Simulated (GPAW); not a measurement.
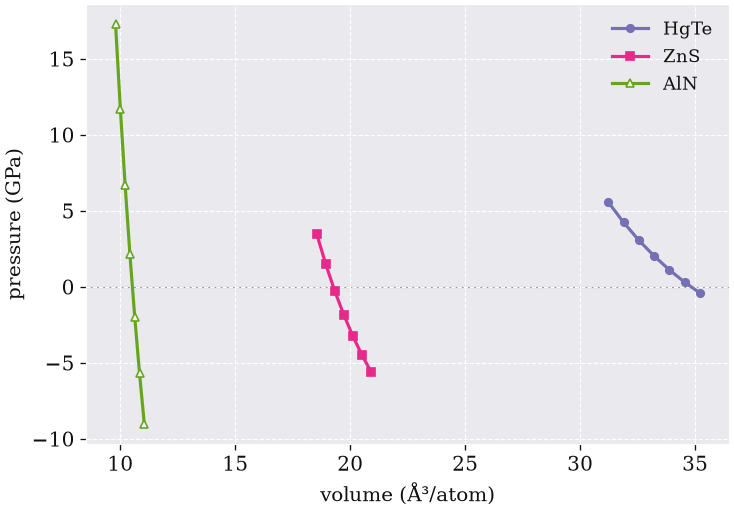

The plot gives the computed pressure against volume, with one curve for each compound, for AlN, HgTe and ZnS (all in space group F-43m (No. 216)).

Calculation (GPAW 26.7.0): PAW DFT in plane waves, on a grid or in atomic orbitals, no spin polarisation; energies at scaled volumes of the given cell, shape and fractions fixed, counted from the fit's minimum, third-order Birch-Murnaghan fit. Level: revPBE with D3.

- occupations: Fermi–Dirac
- smearing width: 0.05 eV
- potentials: GPAW PAW data sets (gpaw data 1.2.1)

Settings that differ: HgTe: wave cutoff 600 eV, k mesh 6×6×6; ZnS: wave cutoff 600 eV, k mesh 7×7×7; AlN: wave cutoff 800 eV, k mesh 10×10×10.

The numbers behind the figure:

HgTe:
```tsv
volume (Å³/atom)	pressure (GPa)
31.22	5.58
31.89	4.25
32.55	3.07
33.22	2.04
33.88	1.12
34.54	0.31
35.21	-0.40
```

ZnS:
```tsv
volume (Å³/atom)	pressure (GPa)
18.54	3.48
18.94	1.48
19.33	-0.29
19.73	-1.86
20.12	-3.26
20.52	-4.50
20.91	-5.59
```

AlN:
```tsv
volume (Å³/atom)	pressure (GPa)
9.79	17.29
10.00	11.72
10.21	6.69
10.42	2.14
10.63	-1.96
10.83	-5.67
11.04	-9.01
```

Note: spin-orbit coupling left out, heavy elements (HgTe).

Time and hardware: 3 timed runs behind this (revPBE+D3 equation of state; inputs of 2 atoms) took 59 to 91 s of wall time each, on one thread of Intel Xeon Platinum 8375C (Ice Lake) or Intel Xeon Platinum 8488C (Sapphire Rapids). The hosts were shared with other jobs, which can slow a run.
